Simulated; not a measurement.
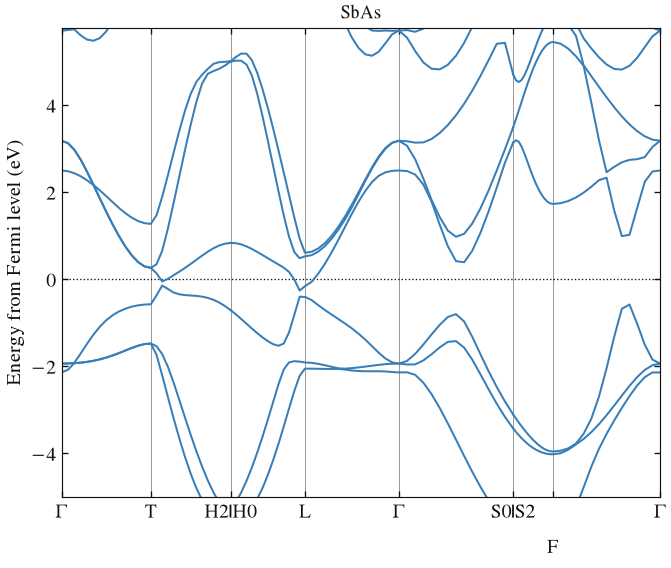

Band structure. Energies are counted from the Fermi level.

Input of the run:

```
crystal:
  lattice:
    - [2.0295638182, 1.1717692168, 3.504434315]
    - [-2.0295638182, 1.1717692168, 3.504434315]
    - [0.0, -2.3435384335, 3.504434315]
  atoms:
    - { symbol: Sb, position: [0.2340236113, 0.2340236113, 0.2340236113] }
    - { symbol: As, position: [0.7659743887, 0.7659743887, 0.7659743887] }
basis:
  ecutwfc: 420
kpoints:
  mp_grid: { grid: [12, 12, 12] }
  band_path:
    path:
      - [[0.0, 0.0, 0.0], [-0.5, -0.5, -0.5], [-0.5, -0.24120112, -0.75879888]]
      - [[-0.24120112, 0.24120112, -0.5], [0.0, 0.0, -0.5], [0.0, 0.0, 0.0], [0.0, 0.37060056, -0.37060056]]
      - [[-0.37060056, 0.0, -0.62939944], [-0.5, 0.0, -0.5], [0.0, 0.0, 0.0]]
    npoints: 14
hamiltonian:
  xc: pbe
  dispersion: d3bj
scf:
  occupations: { method: gaussian, width: 0.1 }
  n_extra_bands: 6
output:
  forces: true
  stress: true
  eigenvalues: true
  populations: true
  dos: { projected: true, de: 0.02, nscf_kmesh: { grid: [18, 18, 18] } }
  bader: true
  write_density: true
  write_potential: true
  elf: true
  volumetric_format: npy
```

Launched with:
```bash
dft run input.yaml --threads 1 --pin off --max-ram 2560MiB --backend cpu --events-out ev --progress --plain --runs-dir out
```

> Is there a gap at the Fermi level?

A metal: 1 band crosses the Fermi level along this path.

> Which levels at Γ lie nearest to the Fermi level?

At Γ the nearest levels lie 1.94 eV below and 2.50 eV above the Fermi level.

Time and hardware: the PBE+D3(BJ) single point behind this (2 atoms in its input) took 76 s (wall time) on one thread of Arm Neoverse V2, with a peak memory of 0.66 GiB. The host was shared, and the program was a development build.
